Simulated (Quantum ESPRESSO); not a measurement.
# A series of single points on Al2O3

System: Al2O3 (P-6m2, 5 atoms in the cell).
Method: Kohn-Sham DFT of a periodic cell, PBEsol, GBRV 1.5 PBEsol, no spin polarisation (Quantum ESPRESSO 7.5).

The 7 runs differ only in the geometry, by an even scaling of the cell at fixed fractional positions. The structure derives from a Materials Project entry.

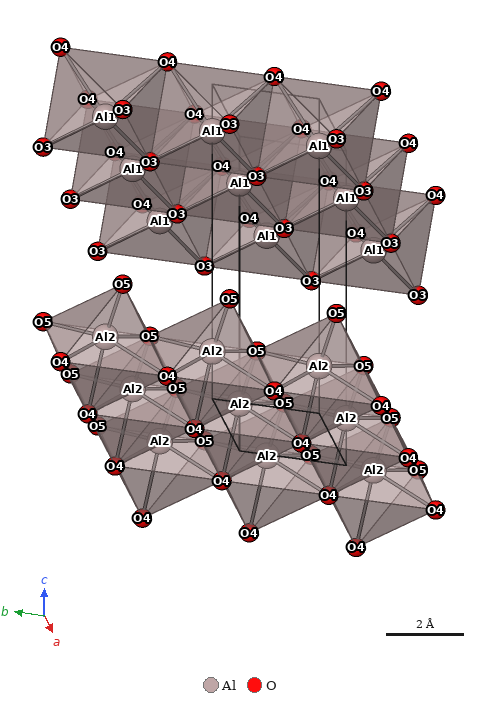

Figure 1. The structure of run 4 (polyhedral view of the cell of the calculation, repeated 2 × 2 × 1, seen at an oblique angle; polyhedra are completed across the faces of the cell; atoms are numbered from 1 in the order of the input). An atom can appear more than once, as a periodic image.

**Input of run 4**
```
&CONTROL
  calculation = 'scf'
  prefix = 'pwscf'
  outdir = './tmp'
  pseudo_dir = './pseudo'
  tstress = .true.
  disk_io = 'nowf'
/
&SYSTEM
  ibrav = 0
  nat = 5
  ntyp = 2
  ecutwfc = 45
  ecutrho = 360
  nbnd = 19
  occupations = 'smearing'
  smearing = 'fd'
  degauss = 0.00367493
/
&ELECTRONS
  conv_thr = 1d-09
  electron_maxstep = 120
  mixing_beta = 0.5
/
ATOMIC_SPECIES
Al    26.9815 al_pbesol_v1.uspp.F.UPF
O     15.9990 o_pbesol_v1.2.uspp.F.UPF
CELL_PARAMETERS angstrom
   2.8843249483    0.0000000000    0.0000000000
  -1.4421624742    2.4978986780    0.0000000000
   0.0000000000    0.0000000000    9.3367544600
ATOMIC_POSITIONS crystal
Al     0.0000000000    0.0000000000    0.8500076700
Al     0.0000000000    0.0000000000    0.1499923300
O      0.3333333333    0.6666666667    0.7776830800
O      0.6666666667    0.3333333333    0.0000000000
O      0.3333333333    0.6666666667    0.2223169200
K_POINTS automatic
11 11 3 0 0 0
```

Command:
```bash
OMP_NUM_THREADS=1 mpirun -n 2 pw.x -nk 2 -in pw.in > pw.out
```

Lattice vectors (Å) and fractional positions of run 4:
```
   2.884325    0.000000    0.000000
  -1.442162    2.497899    0.000000
   0.000000    0.000000    9.336754
Al  0.000000  0.000000  0.850008
Al  0.000000  0.000000  0.149992
O   0.333333  0.666667  0.777683
O   0.666667  0.333333  0.000000
O   0.333333  0.666667  0.222317
```

Run 3 differs from it as follows:
```diff
-   2.8843249483    0.0000000000    0.0000000000
-  -1.4421624742    2.4978986780    0.0000000000
-   0.0000000000    0.0000000000    9.3367544600
+   2.8649664795    0.0000000000    0.0000000000
+  -1.4324832398    2.4811337522    0.0000000000
+   0.0000000000    0.0000000000    9.2740897903
```

**Results, with one run withheld**

| run | volume per atom (Å³) | free energy per atom, from the lowest run given (meV) | pressure (GPa) | gap on the mesh (eV) |
| --- | --- | --- | --- | --- |
| 1 | 12.647 | 11.59 | 7.33 | 5.31 |
| 2 | 12.916 | 2.18 | 3.74 | 5.12 |
| 3 | 13.185 | ? | ? | ? |
| 4 | 13.454 | 0.00 | −2.41 | 4.76 |
| 5 | 13.723 | 6.15 | −5.05 | 4.59 |
| 6 | 13.992 | 16.51 | −7.43 | 4.43 |
| 7 | 14.261 | 30.70 | −9.58 | 4.27 |

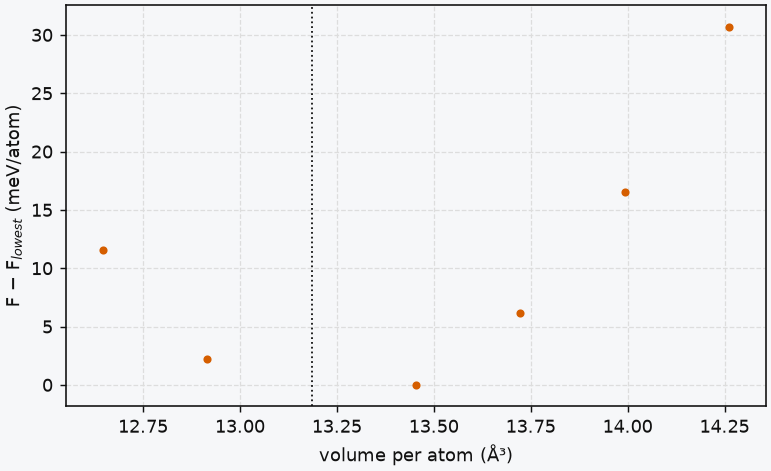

Figure 2. Free energy per atom of the runs given; the dotted line marks run 3.

Fit the runs given and predict run 3.

A cubic polynomial in V^(−2/3) (the Birch–Murnaghan form), fitted to the 6 runs given, misses them by at most 0.01 meV per atom. With x = V^(−2/3) − 0.17656 Å⁻², it reads F = 0.37877 − 1844.7 x + 4.3149e+05 x² + 25251 x³ (meV per atom). At run 3 it gives −1.49 meV per atom, and the run itself gives −1.50. The slope of the fit gives a pressure −dF/dV of 0.60 GPa there, and the run prints 0.51 GPa. The two needn't agree exactly: the fit is approximate, and the printed stress is taken on a finite basis. The fit has its minimum at 13.238 Å³ per atom, where V d²F/dV² gives 148 GPa. Cell shape and fractional positions are held, so this is the stiffness under even scaling; the relaxed bulk modulus wasn't computed and can be far lower in a crystal of layers, chains or molecules like this one. The gap on the mesh goes, without turning, from 5.31 eV in run 1 to 4.27 eV in run 7; run 3 has 4.94 eV. These are gaps of this functional on this mesh, which can miss the band edges; they aren't the measured gap.

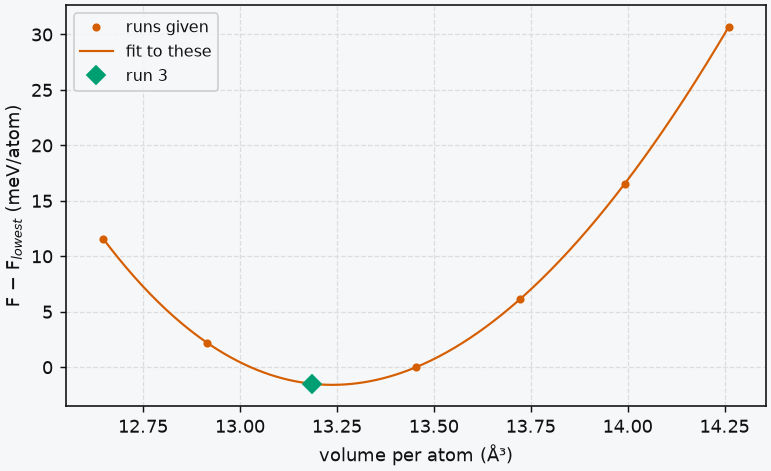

Figure 3. The fit and the withheld run.

**Some lines of the output (run 3)**
```
[...]
     total energy              =    -110.30344841 Ry
     total energy              =    -110.59555340 Ry
     total energy              =    -110.61786922 Ry
     total energy              =    -110.61889827 Ry
     total energy              =    -110.61932826 Ry
     total energy              =    -110.61936065 Ry
     total energy              =    -110.61936184 Ry
     total energy              =    -110.61936206 Ry
     total energy              =    -110.61936209 Ry
     the Fermi energy is     4.4078 ev
!    total energy              =    -110.61936209 Ry
     The total energy is F=E-TS. E is the sum of the following terms:
     Computing stress (Cartesian axis) and pressure
          total   stress  (Ry/bohr**3)                   (kbar)     P=        5.09
```

Time and hardware: 7 timed runs behind this (PBEsol single point; inputs of 5 atoms) took 14 to 16 s of wall time each (median 15 s), on 2 MPI ranks of Arm Neoverse V1. The hosts were shared with other jobs.
